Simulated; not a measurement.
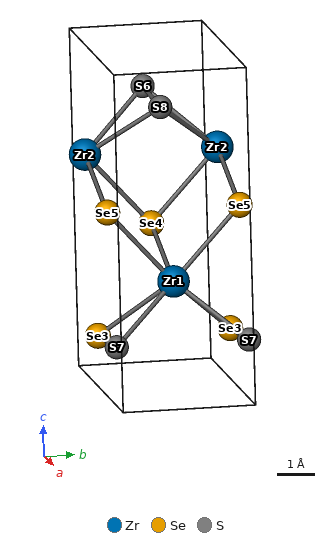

The structure as given in the input (ball-and-stick view of the cell of the calculation, seen slightly off an axis; atoms are numbered from 1 in the order of the input).

**Zr2Se3S3: a changed input and its effect**

System: Zr2Se3S3 (Pm, 8 atoms in the cell).
Method of run 1: DFT, PBE, dispersion d3bj, plane waves, PAW, Ueff = 8 eV on Zr d, no spin polarisation.

The structure derives from a Materials Project entry. Text and figures count atoms from 1; the logs count them from 0 in places.

**Input, run 1**
```yaml
crystal:
  lattice:
    - [5.275215947, 0.0, -0.029130751]
    - [0.0, 3.6782803308, 0.0]
    - [-1.0630059956, 0.0, 9.1558369061]
  atoms:
    - { symbol: Zr, position: [0.7158865222, 0.5, 0.3378325935] }
    - { symbol: Zr, position: [0.2825106797, 0.0, 0.6648393177] }
    - { symbol: Se, position: [0.4643057398, 0.0, 0.153198667] }
    - { symbol: Se, position: [0.237394792, 0.5, 0.4437293206] }
    - { symbol: Se, position: [0.7603864175, 0.0, 0.5594490361] }
    - { symbol: S, position: [0.125677382, 0.5, 0.8347200433] }
    - { symbol: S, position: [0.8935498431, 0.0, 0.178955376] }
    - { symbol: S, position: [0.5202886238, 0.5, 0.8272766459] }
basis:
  ecutwfc: 420
kpoints:
  mp_grid: { grid: [6, 8, 4] }
hamiltonian:
  xc: pbe
  dispersion: d3bj
  hubbard: { sites: [{ species: Zr, l: d, u_eff: 8.0 }], double_counting: amf }
scf:
  occupations: { method: gaussian, width: 0.02 }
output:
  forces: true
  eigenvalues: true
  stress: true
```

Launched with:
```bash
dft run input.yaml --threads 2 --pin off --max-ram 5120MiB --backend cpu --events-out ev --progress --plain --runs-dir out
```

Hardware: 2 threads of Intel Xeon (Granite Rapids), 16 GiB of memory available, shared host.

**Output, shortened to warnings, some set-up lines, iterations and results (run 1)**
```
Basis set: ecut = 420 eV, 3471 PW (Γ), exchange–correlation on 72×50×128 points (8 copies of the dense FFT grid, shifted against one another)
Symmetry: 2 space group operations
k-points: 70 of 192 (time reversal used)
Initial density: superposition of atomic densities (chi_scale 0.1, normalization cell, long waves of neutral atoms under a Hubbard term (reshape's long-wave potential 0.46 eV rms, cloud 2.95 Å wide))
[...]
SCF iter   1: F=—  HF=-27499.940262 eV  |F-HF|=—  |Δ(HF+E_count)|=         —  Δρ=8.24e-2  dr2=5.15e1  ethr=3.10e-3  ⟨swp⟩=6.2  Hψ=14308  notcnv=0
SCF iter   2: F=—  HF=-27499.316145 eV  |F-HF|=—  |Δ(HF+E_count)|=   6.24e-1  Δρ=6.96e-2  dr2=2.89e1  ethr=3.10e-3  ⟨swp⟩=4.9  Hψ=9686  notcnv=0  defer=183
SCF iter   3: F=—  HF=-27493.590613 eV  |F-HF|=—  |Δ(HF+E_count)|=    5.73e0  Δρ=2.15e-2  dr2=1.56e0  ethr=3.10e-3  ⟨swp⟩=3.7  Hψ=8346  notcnv=0  defer=216
SCF iter   4: F=—  HF=-27493.420201 eV  |F-HF|=—  |Δ(HF+E_count)|=   1.70e-1  Δρ=9.10e-3  dr2=4.30e-1  ethr=1.73e-3  ⟨swp⟩=3.3  Hψ=7295  notcnv=0  defer=191
SCF iter   5: F=—  HF=-27493.416075 eV  |F-HF|=—  |Δ(HF+E_count)|=   4.13e-3  Δρ=6.77e-3  dr2=4.14e-1  ethr=4.78e-4  ⟨swp⟩=4.4  Hψ=8309  notcnv=0  defer=206
[... 7 lines ...]
SCF iter  13: F=—  HF=-27493.359894 eV  |F-HF|=—  |Δ(HF+E_count)|=   5.49e-7  Δρ=6.71e-6  dr2=1.41e-7  ethr=1.23e-9  ⟨swp⟩=2.0  Hψ=5531  notcnv=0  defer=224
SCF iter  14: F=—  HF=-27493.359894 eV  |F-HF|=—  |Δ(HF+E_count)|=   9.10e-8  Δρ=4.21e-6  dr2=1.01e-7  ethr=1.11e-10  ⟨swp⟩=11.3  Hψ=16275  notcnv=0
SCF iter  15: F=—  HF=-27493.359894 eV  |F-HF|=—  |Δ(HF+E_count)|=   3.89e-8  Δρ=4.29e-6  dr2=1.47e-7  ethr=1.11e-10  ⟨swp⟩=4.3  Hψ=11856  notcnv=0
SCF iter  16: F=-27493.359894 eV  HF=-27493.359894 eV  |F-HF|=6.66e-10  |Δ(HF+E_count)|=   9.71e-9  Δρ=1.74e-6  dr2=1.06e-8  ethr=1.11e-10  ⟨swp⟩=2.1  Hψ=11858  notcnv=0
SCF 1 converged in 16 iterations: F = -27493.359894 eV  dr2 = 1.06e-8
SCF converged after 16 iterations
Free energy (F): -27493.359894 eV
Harris-Foulkes:  -27493.359894 eV  (|F-HF|=6.66e-10)
Internal energy: -27493.359894 eV  (E = F + TS)
E sigma→0 (E₀):  -27493.359894 eV
Fermi energy:    9.290005 eV
--- Per-component energies (eV) ---
  E_band       = -1381.125227
  E_kinetic    = 1347.498606
  E_local      = -11516.988815  (includes V_loc(G=0)·N_el)
  E_nonlocal   = -1543.736269
  E_hartree    = 5397.024642
  E_xc         = -931.214043
  E_vxc        = -943.947099  (∫ρ·V_xc dr)
  E_hubbard    = -0.551314  (on-site DFT+U / exact-exchange correction)
  E_vhub       = -1.102598  (the Hubbard potential's part of the band-sum identity)
  E_paw        = -13441.639874  (= ΣΔE_a)
  E_vpaw       = 483.106102  (= ΣTr[D̂ρ^β])
  E_aug_tail   = -0.001734  (compensation charges beyond the density's cutoff)
  E_ewald      = -6800.697489
  E_disp       = -3.053604  (pairwise vdW)
  E_smearing   = -0.000000  (= −TS)
  E_closure    = 0.000000  (closes the sum)
  Σ components = -27493.359894   (vs F -27493.359894, Δ=0.00e0)
DFT+U double counting: amf (around mean field; hamiltonian.hubbard.double_counting)
--- Forces (eV/Å), atoms counted from 1 ---
  atom   1  Zr    -0.01061802    -0.00000000     0.16092151
  atom   2  Zr    -0.02376755    -0.00000000    -0.19153731
  atom   3  Se     0.14938895    -0.00000000    -0.00312532
  atom   4  Se    -0.01662541    -0.00000000     0.09323554
  atom   5  Se     0.01516105     0.00000000    -0.06609366
  atom   6  S      0.14063880    -0.00000000     0.04476513
  atom   7  S     -0.12189577     0.00000000    -0.08419336
  atom   8  S     -0.13226264     0.00000000     0.04602102
  max |Σ_I F_I| component: 1.94e-5 eV/Å
--- Stress (GPa, compression-positive) ---
       -0.377905      -0.000000      -0.100136
       -0.000000       1.271454      -0.000000
       -0.100136      -0.000000       0.073218
  P = ⅓ Tr σ = 0.3223 GPa (3.223 kbar)
Occupation matrices written to [file]
```

The input of run 2 differs as follows (lines with − go, lines with + come):
```diff
-  dispersion: d3bj
-  hubbard: { sites: [{ species: Zr, l: d, u_eff: 8.0 }], double_counting: amf }
+  dispersion: d4
```

What does this change do to the results?

The total energies belong to different models, so their difference says nothing on which is more stable or more accurate. The pressure goes from 0.32 to 0.54 GPa. The largest force goes from 0.193 to 0.022 eV/Å. The SCF takes 8 iterations against 16. On the same kind of shared host run 2 took about 0.48 times as long. The two runs start from different initial densities, which also moves the count.

**Output, shortened to warnings, some set-up lines, iterations and results (run 2)**
```
Basis set: ecut = 420 eV, 3471 PW (Γ), exchange–correlation on 72×50×128 points (8 copies of the dense FFT grid, shifted against one another)
Symmetry: 2 space group operations
k-points: 70 of 192 (time reversal used)
Initial density: superposition of atomic densities (neutral atoms: chi_scale 0, normalization atom), corrected by the library's trained network
[...]
SCF iter   1: F=—  HF=-27492.564137 eV  |F-HF|=—  |Δ(HF+E_count)|=         —  Δρ=4.14e-3  dr2=7.37e-2  ethr=1.77e-3  ⟨swp⟩=6.3  Hψ=14436  notcnv=0
SCF iter   2: F=—  HF=-27492.558302 eV  |F-HF|=—  |Δ(HF+E_count)|=   5.83e-3  Δρ=2.17e-3  dr2=1.03e-2  ethr=8.19e-5  ⟨swp⟩=2.0  Hψ=4896  notcnv=0  defer=217
SCF iter   3: F=—  HF=-27492.560037 eV  |F-HF|=—  |Δ(HF+E_count)|=   1.73e-3  Δρ=7.47e-4  dr2=1.23e-3  ethr=1.15e-5  ⟨swp⟩=2.0  Hψ=5035  notcnv=0  defer=147
SCF iter   4: F=—  HF=-27492.560395 eV  |F-HF|=—  |Δ(HF+E_count)|=   3.58e-4  Δρ=1.88e-4  dr2=7.92e-5  ethr=1.36e-6  ⟨swp⟩=2.0  Hψ=4682  notcnv=0  defer=147
SCF iter   5: F=—  HF=-27492.560364 eV  |F-HF|=—  |Δ(HF+E_count)|=   3.10e-5  Δρ=6.24e-5  dr2=9.69e-6  ethr=8.80e-8  ⟨swp⟩=2.0  Hψ=6576  notcnv=0  defer=147
SCF iter   6: F=—  HF=-27492.560368 eV  |F-HF|=—  |Δ(HF+E_count)|=   3.47e-6  Δρ=2.63e-5  dr2=1.74e-6  ethr=1.08e-8  ⟨swp⟩=2.0  Hψ=6581  notcnv=0  defer=147
SCF iter   7: F=—  HF=-27492.560369 eV  |F-HF|=—  |Δ(HF+E_count)|=   1.29e-6  Δρ=8.03e-6  dr2=1.85e-7  ethr=1.93e-9  ⟨swp⟩=2.0  Hψ=6577  notcnv=0  defer=147
SCF iter   8: F=-27492.560369 eV  HF=-27492.560369 eV  |F-HF|=6.80e-10  |Δ(HF+E_count)|=   2.50e-7  Δρ=3.00e-6  dr2=2.90e-8  ethr=1.11e-10  ⟨swp⟩=8.6  Hψ=14671  notcnv=0
SCF 1 converged in 8 iterations: F = -27492.560369 eV  dr2 = 2.90e-8
SCF converged after 8 iterations
Free energy (F): -27492.560369 eV
Harris-Foulkes:  -27492.560369 eV  (|F-HF|=6.80e-10)
Internal energy: -27492.560369 eV  (E = F + TS)
E sigma→0 (E₀):  -27492.560369 eV
Fermi energy:    9.280670 eV
--- Per-component energies (eV) ---
  E_band       = -1383.190953
  E_kinetic    = 1346.568772
  E_local      = -11513.045906  (includes V_loc(G=0)·N_el)
  E_nonlocal   = -1544.281929
  E_hartree    = 5393.929334
  E_xc         = -931.104168
  E_vxc        = -943.795013  (∫ρ·V_xc dr)
  E_paw        = -13441.332419  (= ΣΔE_a)
  E_vpaw       = 483.509597  (= ΣTr[D̂ρ^β])
  E_aug_tail   = -0.001735  (compensation charges beyond the density's cutoff)
  E_ewald      = -6800.697489
  E_disp       = -2.594830  (pairwise vdW)
  E_smearing   = -0.000000  (= −TS)
  E_closure    = 0.000000  (closes the sum)
  Σ components = -27492.560369   (vs F -27492.560369, Δ=0.00e0)
--- Forces (eV/Å), atoms counted from 1 ---
  atom   1  Zr     0.00782274    -0.00000000    -0.01645240
  atom   2  Zr    -0.00055255    -0.00000000     0.02239012
  atom   3  Se     0.00806167    -0.00000000    -0.00510002
  atom   4  Se    -0.00075517    -0.00000000     0.00329195
  atom   5  Se     0.00134105    -0.00000000    -0.00415223
  atom   6  S      0.00674447    -0.00000000    -0.00277331
  atom   7  S     -0.01695625     0.00000000     0.00497077
  atom   8  S     -0.00568023     0.00000000    -0.00216901
  max |Σ_I F_I| component: 2.57e-5 eV/Å
--- Stress (GPa, compression-positive) ---
        0.611011      -0.000000       0.006717
       -0.000000       0.511215      -0.000000
        0.006716      -0.000000       0.492954
  P = ⅓ Tr σ = 0.5384 GPa (5.384 kbar)
```

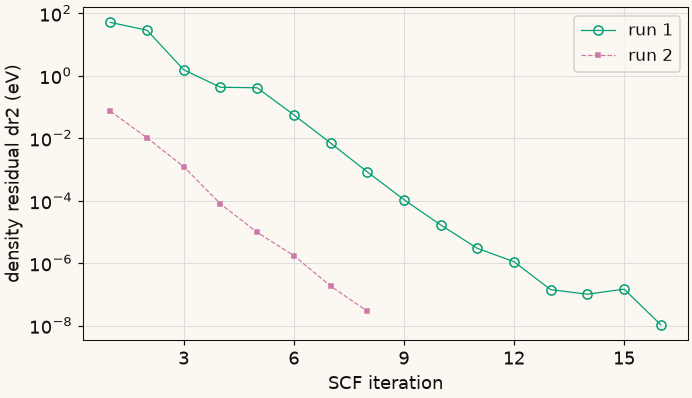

Convergence of the two runs: density residual dr2 against the SCF iteration. Run 1 takes 16 iterations in all, and run 2 takes 8.

**The two runs side by side**

| quantity | run 1 | run 2 |
| --- | --- | --- |
| outcome | converged | converged |
| free energy per atom (eV) | −3436.6700 | −3436.5700 |
| gap on the mesh (eV) | 0.36 | 0.33 |
| pressure (GPa) | 0.32 | 0.54 |
| largest force (eV/Å) | 0.193 | 0.022 |
| SCF iterations | 16 | 8 |
| irreducible k-points | 70 | 70 |
| plane waves at Γ | 3471 | 3471 |
| wall time (shared host) | 32 s | 15 s |
